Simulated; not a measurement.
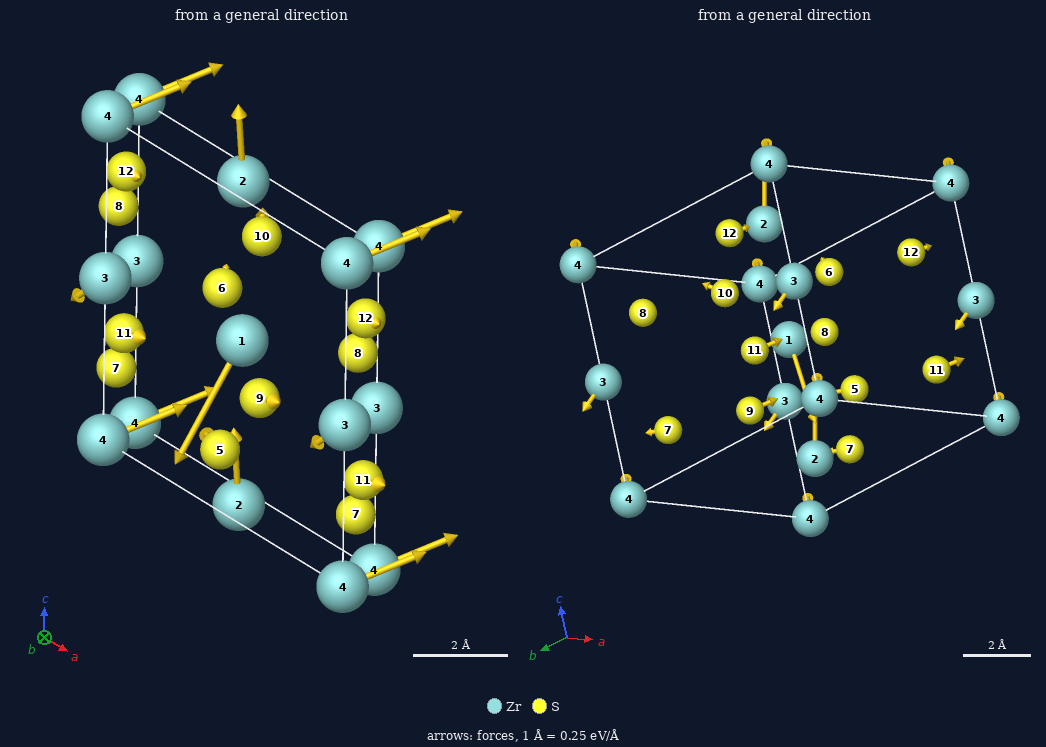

The figure gives a spheres-only picture of the atoms, viewed from two general directions. The parallelepiped is the simulation cell. The arrows are the computed forces on the atoms.

System: ZrS₂. Computational set-up: DFT PBEsol, scalar-relativistic, plane waves, PAW, plane waves to 420 eV, k-grid 6×6×6, Gaussian smearing of 0.05 eV, no spin polarisation.

Q: Has this structure been optimised to equilibrium?

A: No. The atoms still feel forces of up to about 0.63 eV/Å, far above a usual threshold of 0.01 to 0.03 eV/Å.

Q: Where is the maximum force, and how large is it?

A: Zr1, about 0.63 eV/Å.

It goes back to a structure as deposited in the Crystallography Open Database. The cell was then strained or its atoms displaced on purpose. It went into a calculation with the program.

Time and hardware: the PBEsol single point behind this (12 atoms in its input) needed 31 s on 2 threads of Intel Xeon Platinum 8488C (Sapphire Rapids), with a peak memory of 1.1 GiB. The host was shared, and the program was a development build.
